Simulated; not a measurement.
Here is a crystal structure:

```yaml
crystal:
  lattice:
    - [5.50571, 0.00000, 0.00000]
    - [0.00000, 5.50571, 0.00000]
    - [0.00000, 0.00000, 5.50571]
  atoms:
    - { symbol: Ga, position: [0.00000, 0.00000, 0.00000] }
    - { symbol: As, position: [0.25000, 0.25000, 0.75000] }
    - { symbol: Ga, position: [0.00000, 0.50000, 0.50000] }
    - { symbol: As, position: [0.25000, 0.75000, 0.25000] }
    - { symbol: Ga, position: [0.50000, 0.00000, 0.50000] }
    - { symbol: As, position: [0.75000, 0.25000, 0.25000] }
    - { symbol: Ga, position: [0.50000, 0.50000, 0.00000] }
    - { symbol: As, position: [0.75000, 0.75000, 0.75000] }
```

Describe what this structure looks like.

The structure is one of GaAs. The symmetry is that of F-43m (No. 216), on a face-centred cubic lattice. It adopts the structure known as zinc blende (sphalerite type). Atoms per cell: 8 (4 Ga, 4 As). Ga is coordinated by four As in a tetrahedral arrangement at 2.38 Å. Each As atom has four Ga in a tetrahedral arrangement at 2.38 Å around it. The bonds build a three-dimensional framework.

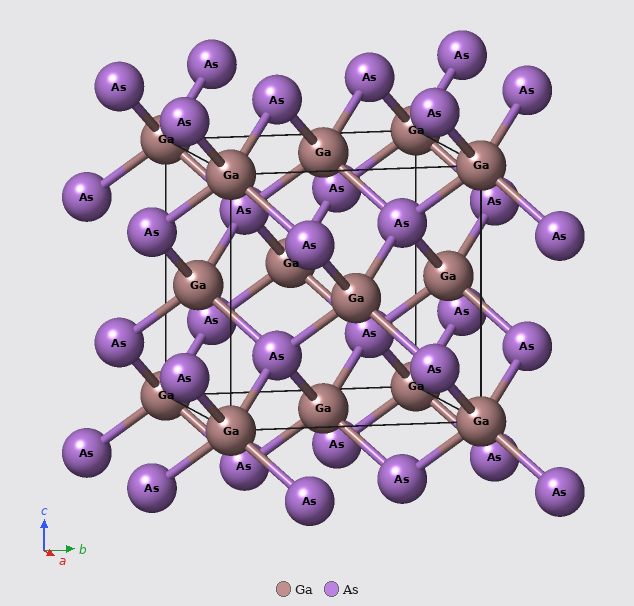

This ball-and-stick model is shown slightly off an axis. The lines enclose the conventional unit cell; boundary atoms appear with their images. Some neighbours outside the box are added.

The model was built from a structure based on an entry of the Crystallography Open Database. The cell was then strained or its atoms displaced on purpose. It went into a calculation with the program.

At this level of theory the cell isn't at rest (compressed, at 10 GPa), so its distances can differ from those at equilibrium, the more so the softer the solid.

Time and hardware: a run of the PBE single point behind this (2 atoms in its input) took 4.3 s on one thread of Arm Neoverse V2. The command was `dft run input.yaml --threads 1 --pin off --max-ram 2560MiB --backend cpu --events-out ev --progress --plain --runs-dir out`. The host was shared, so the time is rough. The program was a development build.
